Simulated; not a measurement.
# Geometry relaxation, with input and output: Au (part 4 of 4)

Continued. System: Au (interface cell, 36 atoms in the cell). Method: DFT PBE, scalar-relativistic, plane waves, PAW, no spin polarisation; cutoff 420 eV, 12×4×2 k-mesh, Gaussian smearing of 0.1 eV. The structure derives from an entry of the Crystallography Open Database. It belongs to a series of runs on one base structure; here: symmetric tilt boundary Sigma 9 (4 1 1), mirror between planes, shift [0, 0.5].

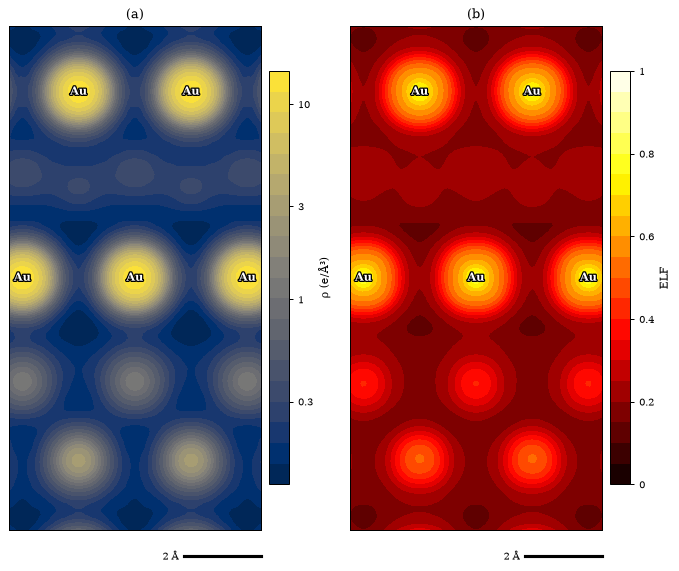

Fig. 1: (a) valence charge density (pseudo); (b) electron localisation function on the (001) plane of the calculation cell. Atoms in the plane: Au. Au–Au (2.94 Å): ρ at the midpoint is about 0.25 e/Å³; the ELF is about 0.20 at the midpoint (no localised pair between them). Away from the nuclei the density in this plane falls to 0.11 e/Å³ at its lowest. The strong features right at Au lie inside the PAW spheres (semicore, d or f shells) and say nothing about bonding.

### Key numbers

| quantity | value |
| --- | --- |
| outcome | converged |
| electrons treated | 684 |
| free energy | −473374.0486 eV |
| Fermi energy | 18.253 eV |
| gap on the k-point mesh | none (metallic) |
| final volume | 671.70 Å³ |
| largest force (length of the vector) at the end | 0.005 eV/Å |
| hardware | 4 threads of AMD EPYC (Zen 5), 16 GiB of memory available, shared host |
| wall time | 20 min (CPU time 79 min) |
| peak memory | 9.4 GiB |

### Notes

Spin–orbit coupling is left out, which matters for Au.
